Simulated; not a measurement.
# NiSi: 6 runs along one coordinate

System: NiSi (P2₁3, 8 atoms in the cell).
Method: Kohn-Sham DFT of a periodic cell, PBEsol, built-in PAW, spin-polarised.

The 6 runs differ only in the geometry, by an even scaling of the cell at fixed fractional positions. The structure derives from a Materials Project entry.

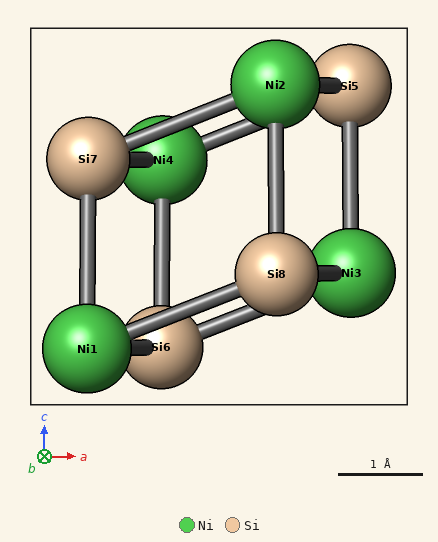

Figure 1. The structure of run 4 (ball-and-stick view of the cell of the calculation, along the b axis; atoms are numbered from 1 in the order of the input).

**Input of run 4**
```yaml
crystal:
  lattice:
    - [4.5335206573, 0.0, 0.0]
    - [0.0, 4.5335206573, 0.0]
    - [0.0, 0.0, 4.5335206573]
  atoms:
    - { symbol: Ni, position: [0.149504, 0.149504, 0.149504], spin: 1.0 }
    - { symbol: Ni, position: [0.649504, 0.350496, 0.850496], spin: 1.0 }
    - { symbol: Ni, position: [0.850496, 0.649504, 0.350496], spin: 1.0 }
    - { symbol: Ni, position: [0.350496, 0.850496, 0.649504], spin: 1.0 }
    - { symbol: Si, position: [0.84683, 0.84683, 0.84683] }
    - { symbol: Si, position: [0.34683, 0.65317, 0.15317] }
    - { symbol: Si, position: [0.15317, 0.34683, 0.65317] }
    - { symbol: Si, position: [0.65317, 0.15317, 0.34683] }
hamiltonian:
  xc: pbesol
  pseudopotentials: { kind: paw }
magnetization:
  spin_polarized: true
kpoints:
  mp_grid: { grid: [6, 6, 6] }
scf:
  occupations: { method: fermi_dirac, width: 0.05 }
output:
  forces: true
  stress: true
  eigenvalues: true
```

Command:
```bash
dft run input.yaml --threads 4 --pin off --max-ram 11264MiB --backend cpu --events-out ev --progress --plain --runs-dir out
```

Lattice vectors (Å) and fractional positions of run 4:
```
   4.533521    0.000000    0.000000
   0.000000    4.533521    0.000000
   0.000000    0.000000    4.533521
Ni  0.149504  0.149504  0.149504
Ni  0.649504  0.350496  0.850496
Ni  0.850496  0.649504  0.350496
Ni  0.350496  0.850496  0.649504
Si  0.846830  0.846830  0.846830
Si  0.346830  0.653170  0.153170
Si  0.153170  0.346830  0.653170
Si  0.653170  0.153170  0.346830
```

Run 2 differs from it as follows:
```diff
-    - [4.5335206573, 0.0, 0.0]
-    - [0.0, 4.5335206573, 0.0]
-    - [0.0, 0.0, 4.5335206573]
+    - [4.4428258088, 0.0, 0.0]
+    - [0.0, 4.4428258088, 0.0]
+    - [0.0, 0.0, 4.4428258088]
```

**Results, with one run withheld**

| run | volume per atom (Å³) | free energy per atom, from the lowest run given (meV) | pressure (GPa) |
| --- | --- | --- | --- |
| 1 | 10.734 | 10.04 | 8.24 |
| 2 | 10.962 | ? | ? |
| 3 | 11.190 | 0.00 | −0.84 |
| 4 | 11.647 | 13.04 | −8.02 |
| 5 | 11.875 | 26.66 | −11.02 |
| 6 | 12.104 | 44.30 | −13.67 |

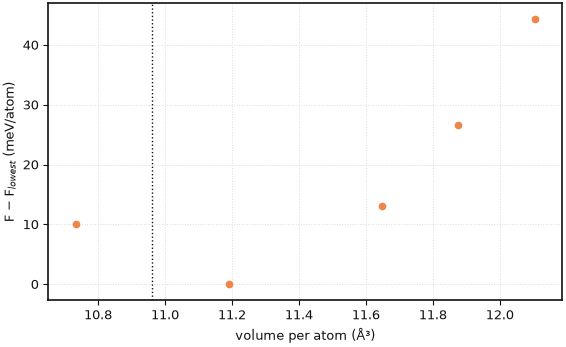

Figure 2. Free energy per atom of the runs given; the dotted line marks run 2.

Estimate the energy of run 2 from the others.

A cubic polynomial in V^(−2/3) (the Birch–Murnaghan form), fitted to the 5 runs given, misses them by at most 0.02 meV per atom. With x = V^(−2/3) − 0.19637 Å⁻², it reads F = 6.3565 − 3165.7 x + 3.8264e+05 x² + 8.7386e+05 x³ (meV per atom). At run 2 it gives 1.78 meV per atom, and the run itself gives 1.80. The slope of the fit gives a pressure −dF/dV of 3.44 GPa there, and the run prints 3.44 GPa. The fit has its minimum at 11.143 Å³ per atom, where V d²F/dV² gives 202 GPa. Cell shape and fractional positions are held, so this is the stiffness under even scaling; the relaxed bulk modulus wasn't computed.

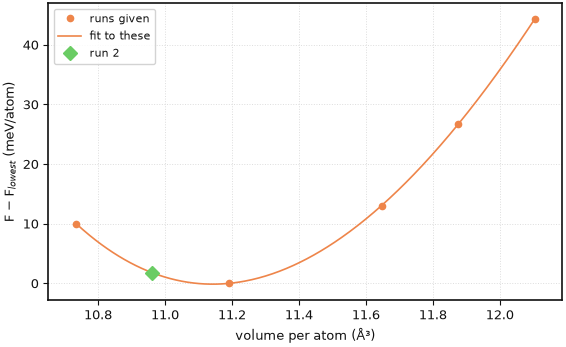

Figure 3. The fit and the withheld run.

**Output, shortened to warnings, some set-up lines, iterations and results (run 2)**
```
WARN: the starting moments were not kept: the SCF closed with an absolute magnetisation of 1.0e-6 μB, where they sum to 4 μB in size (4 sites). That is at most 0.1 of that sum. Measured as dr2_m measures the in/out step, that magnetisation stands 3.8e-13 eV from none, at or under the dr2_threshold of 1.0e-7 eV: it is no larger than a step whose dr2_m would equal this threshold. The system may …
Basis set: ecut = 420 eV, 1743 PW (Γ), exchange–correlation on 60×60×60 points (8 copies of the dense FFT grid, shifted against one another)
Symmetry: 12 space group operations
k-points: 24 of 216 (time reversal used)
Initial density: superposition of atomic densities (chi_scale 0.1, normalization cell)
[...]
SCF iter   1: F=—  HF=-25703.883969 eV  |F-HF|=—  |Δ(HF+E_count)|=         —  Δρ=1.19e-1 (↑1.19e-1 ↓5.46e-2)  dr2=3.29e0  dr2_m=5.70e0  M=0.446 μB ∫|m|=0.681 μB  β_m=0.30  …
SCF iter   2: F=—  HF=-25703.130873 eV  |F-HF|=—  |Δ(HF+E_count)|=   7.53e-1  Δρ=8.35e-2 (↑4.98e-2 ↓8.35e-2)  dr2=1.51e0  dr2_m=3.39e0  M=0.275 μB ∫|m|=0.459 μB  β_m=0.47  …
SCF iter   3: F=—  HF=-25707.324281 eV  |F-HF|=—  |Δ(HF+E_count)|=    4.19e0  Δρ=5.01e-2 (↑3.12e-2 ↓5.01e-2)  dr2=9.14e-1  dr2_m=1.24e0  M=0.144 μB ∫|m|=0.277 μB  β_m=0.74  …
SCF iter   4: F=—  HF=-25710.135727 eV  |F-HF|=—  |Δ(HF+E_count)|=    2.81e0  Δρ=2.29e-2 (↑2.20e-2 ↓2.29e-2)  dr2=1.55e0  dr2_m=3.55e-4  M=0.000 μB ∫|m|=0.022 μB  β_m=0.73  …
SCF iter   5: F=—  HF=-25709.848956 eV  |F-HF|=—  |Δ(HF+E_count)|=   2.87e-1  Δρ=6.65e-3 (↑6.65e-3 ↓4.09e-3)  dr2=4.44e-2  dr2_m=1.61e-3  M=0.004 μB ∫|m|=0.013 μB  β_m=0.87  …
SCF iter   6: F=—  HF=-25709.849454 eV  |F-HF|=—  |Δ(HF+E_count)|=   4.98e-4  Δρ=2.99e-3 (↑4.66e-4 ↓2.99e-3)  dr2=6.19e-3  dr2_m=1.72e-3  M=-0.004 μB ∫|m|=0.010 μB  β_m=0.93  …
SCF iter   7: F=—  HF=-25709.853638 eV  |F-HF|=—  |Δ(HF+E_count)|=   4.18e-3  Δρ=3.40e-4 (↑3.40e-4 ↓2.89e-4)  dr2=2.42e-4  dr2_m=7.45e-7  M=0.000 μB ∫|m|=0.000 μB  β_m=0.97  …
SCF iter   8: F=—  HF=-25709.853600 eV  |F-HF|=—  |Δ(HF+E_count)|=   3.81e-5  Δρ=5.96e-5 (↑5.44e-5 ↓5.96e-5)  dr2=8.98e-6  dr2_m=7.45e-9  M=0.000 μB ∫|m|=0.000 μB  β_m=0.98  …
SCF iter   9: F=—  HF=-25709.853596 eV  |F-HF|=—  |Δ(HF+E_count)|=   3.81e-6  Δρ=2.24e-5 (↑1.88e-5 ↓2.24e-5)  dr2=1.11e-6  dr2_m=3.33e-9  M=-0.000 μB ∫|m|=0.000 μB  β_m=0.99  …
SCF iter  10: F=—  HF=-25709.853596 eV  |F-HF|=—  |Δ(HF+E_count)|=   1.31e-7  Δρ=1.97e-6 (↑1.97e-6 ↓1.74e-6)  dr2=1.13e-8  dr2_m=1.76e-11  M=-0.000 μB ∫|m|=0.000 μB  β_m=1.00 …
SCF iter  11: F=-25709.853596 eV  HF=-25709.853596 eV  |F-HF|=1.20e-8  |Δ(HF+E_count)|=   2.09e-9  Δρ=2.24e-6 (↑2.24e-6 ↓2.17e-6)  dr2=1.28e-8  dr2_m=1.16e-12  M=-0.000 μB …
SCF 1 converged in 11 iterations: F = -25709.853596 eV  dr2 = 1.28e-8
WARN: the starting moments were not kept: the SCF closed with an absolute magnetisation of 1.0e-6 μB, where they sum to 4 μB in size (4 sites). That is at most 0.1 of that sum. Measured as dr2_m measures the in/out step, that magnetisation stands 3.8e-13 eV from none, at or under the dr2_threshold …
SCF converged after 11 iterations
Magnetization: -0.0000 μB (44.0000 up, 44.0000 down)
Absolute magnetization: 0.0000 μB (∫|ρ↑−ρ↓|, with the PAW one-centre terms)
Spin contamination: 0.0000 ħ² per cell (⟨S²⟩ above its minimum at these occupations)
Per-site moments (μB) at R_I (Å): [(-1.573789048670134e-7, 0.9607690017280742), (-1.573789051927585e-7, 0.9607690017280742), (-1.5737890492523984e-7, 0.9607690017280742), (-1.5737890489704814e-7, 0.9607690017280742), (-1.8592205350359354e-8, 0.9607690017280742), (-1.8592205159101502e-8, …
Free energy (F): -25709.853596 eV
Harris-Foulkes:  -25709.853596 eV  (|F-HF|=1.20e-8)
Internal energy: -25709.830464 eV  (E = F + TS)
E sigma→0 (E₀):  -25709.842030 eV
Entropy (-TS):   -0.023132 eV (-2.891 meV/atom)
Fermi energy:    17.215321 eV
--- Per-component energies (eV) ---
  E_band       = -1130.409111
[...]
```

Warnings of the run: starting moments were lost or changed.

Time and hardware: 6 timed runs behind this (PBEsol single point; inputs of 8 atoms) took 3.8 to 4.8 s of wall time each (median 4.1 s), on 4 threads of Intel Xeon 6975P-C (Granite Rapids). The hosts were shared, so the times are rough. The program was a development build.
